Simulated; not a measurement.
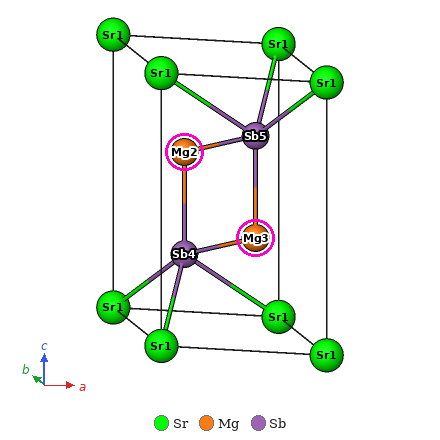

The system is SrMg2Sb2 (P-3m1, No. 164; 5 atoms in the cell); the picture shows the reference structure. 
- The energy is mapped over a free internal coordinate and the cell.
- Coordinates scanned: (1) shift of Mg2 along [0 0 1] of the conventional cell, Cartesian (0 0 1), its symmetry partners moved as symmetry demands (measured in the relaxed cell); (2) c/a of the conventional cell at fixed volume.
- Nothing is relaxed (all other coordinates fixed).
- The scan uses a 7 × 7 grid.
- Points are written as (first, second).
- Energies: meV/atom, counted from the lowest grid point.
- The band gap closes in part of the range.
- Level of theory: DFT PBEsol, scalar-relativistic, plane waves, PAW. Settings: cutoff 520 eV, k-mesh 9×9×4 in the order of the run's cell vectors, gaussian smearing 0.05 eV, no spin polarisation.

Its coordinates:

```xyz
5
Lattice="4.6948 0.0000 0.0000 -2.3474 4.0659 0.0000 0.0000 0.0000 7.7508" Properties=species:S:1:pos:R:3 pbc="T T T"
Sr    0.0000    0.0000    0.0000
Mg    0.0000    2.7106    4.8700
Mg    2.3474    1.3553    2.8808
Sb    0.0000    2.7106    1.9685
Sb    2.3474    1.3553    5.7823
```

Range: shift of Mg2 along [0 0 1] of the conventional cell, Cartesian (0 0 1), its symmetry partners moved as symmetry demands (measured in the relaxed cell) from −0.15 to 0.15 Å; c/a of the conventional cell at fixed volume from 1.32 to 1.98.

What landscape does the calculation give?

The lowest grid point is at (0.00 Å, 1.65). No other kind of well shows on this grid. The highest grid point, (−0.15 Å, 1.32), lies 348 meV/atom above the lowest.

| second ↓, first → | −0.15 | −0.10 | −0.05 | 0.00 | 0.05 | 0.10 | 0.15 |
| --- | --- | --- | --- | --- | --- | --- | --- |
| 1.98 | 125 | 120 | 119 | 122 | 129 | 138 | 150 |
| 1.87 | 62 | 57 | 56 | 59 | 65 | 74 | 85 |
| 1.76 | 25 | 17 | 15 | 16 | 21 | 29 | 39 |
| 1.65 | 21 | 9 | 2 | 0 | 2 | 7 | 16 |
| 1.54 | 61 | 41 | 27 | 19 | 15 | 16 | 20 |
| 1.43 | 163 | 129 | 103 | 84 | 71 | 63 | 60 |
| 1.32 | 348 | 294 | 250 | 214 | 185 | 164 | 148 |

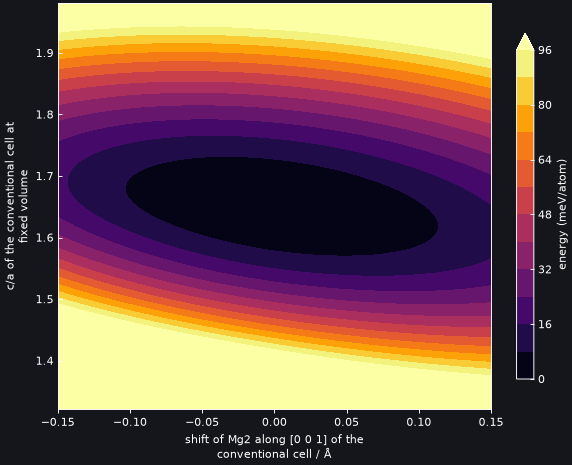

In the figure: filled contours, one colour for all values above the top of the scale. Between grid points the surface is interpolated.

Each point was launched as `dft run input.yaml --threads 1 --pin off --max-ram 2048MiB --backend cpu --events-out ev --progress --plain --runs-dir out`. Time for the 49 points that were run: 11 min on 1 thread of Arm Neoverse V2, with other jobs on the host.
